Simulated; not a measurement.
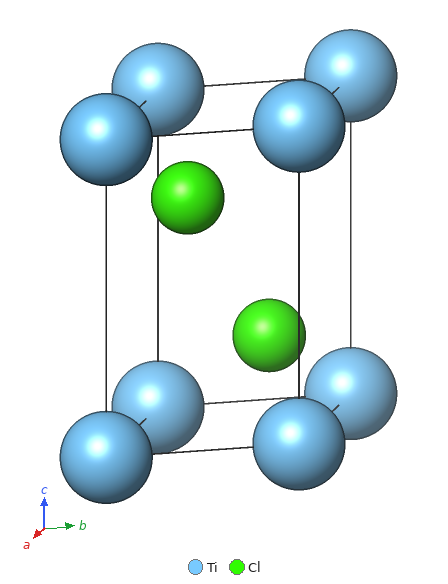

Spheres-only representation of a periodic structure, projected slightly off an axis. Thin lines show the simulation cell, with boundary atoms drawn in all their periodic places.

```
CELL_PARAMETERS angstrom
3.55126 0.00000 0.00000
-1.77563 3.07549 0.00000
0.00000 0.00000 5.85893
ATOMIC_POSITIONS crystal
Ti 0.00000 0.00000 0.00000
Cl 0.33333 0.66667 0.25000
Cl 0.66667 0.33333 0.75000
```

Method: DFT, PAW plane waves, r2SCAN+U, spin-orbit; plane waves up to 500 eV, a 6×6×3 sampling of the Brillouin zone, Fermi-Dirac smearing of 0.1 eV, U = 6.36 eV and J = 0.88 eV on Ti d, spinor wavefunctions. The state is ferromagnetic.

### Predict the Bader charges.

Ti +1.58 e; Cl -0.79 e.

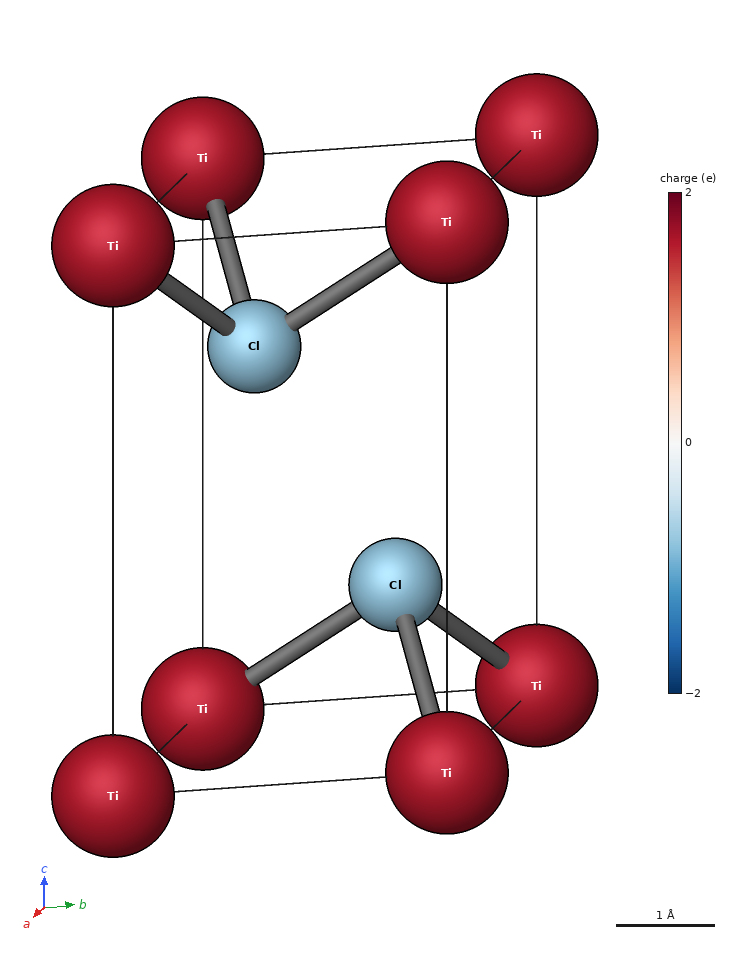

The atoms coloured by those charges.

Shown is a structure as deposited in the Crystallography Open Database, scaled to 99.2 % of the listed volume, as it stood before any relaxation. It was run through an electronic-structure code as a DFT input.

At this level of theory the cell isn't at rest (compressed, at 10 GPa), so its distances can differ from those at equilibrium, the more so the softer the solid, and its magnetic state may change on relaxation.

The run behind this (3 atoms in its input) took 84 s on 2 threads (processor not recorded). The program was a development build.
